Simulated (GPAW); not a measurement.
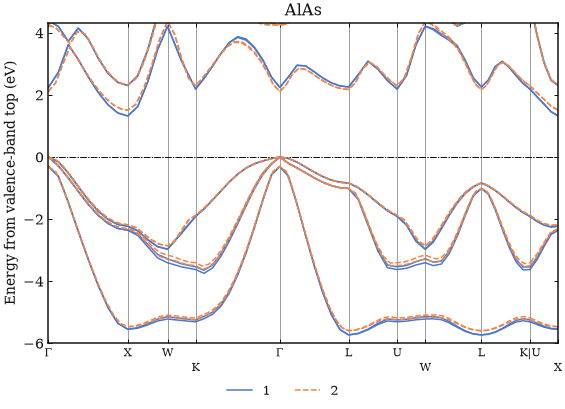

Band structures of zincblende AlAs, space group F-43m, 2 atoms in the primitive cell (cubic a = 5.661 Å), by two methods on the same cell. Each is counted from its own valence-band top.

> Which curve is which? The methods: BEEF-vdW+SOC, revTPSS+SOC.

1 is revTPSS+SOC; 2 is BEEF-vdW+SOC. revTPSS+SOC gives a gap of 1.33 eV along the path and BEEF-vdW+SOC gives a gap of 1.51 eV along the path.

Settings. revTPSS+SOC: GPAW PAW data sets (gpaw-data 1.2.1), spin-orbit coupling, no magnetisation, 8×8×8 k mesh, 600 eV cutoff, Fermi-Dirac smearing of 0.05 eV (GPAW). BEEF-vdW+SOC: GPAW PAW data sets (gpaw-data 1.2.1), spin-orbit coupling, no magnetisation, 8×8×8 k mesh, 600 eV cutoff, Fermi-Dirac smearing of 0.05 eV (GPAW 26.7.0).

Bands are joined in order of energy. Spin-orbit coupling was added after a scalar SCF, so levels and gaps hold it while energy, forces, pressure and moments don't. This program's spin-orbit splittings come out too wide for heavy elements. The PAW data sets were made with another functional. LDA, GGA and most meta-GGA functionals understate gaps.

Wall-clock times with 2 atoms in the input: BEEF-vdW band structure, 34 s on one thread of Arm Neoverse V1; revTPSS band structure, 58 s on one thread of Intel Xeon Platinum 8488C (Sapphire Rapids). The times give a sense of scale, and aren't a controlled comparison. The hosts were shared, so the times are rough.
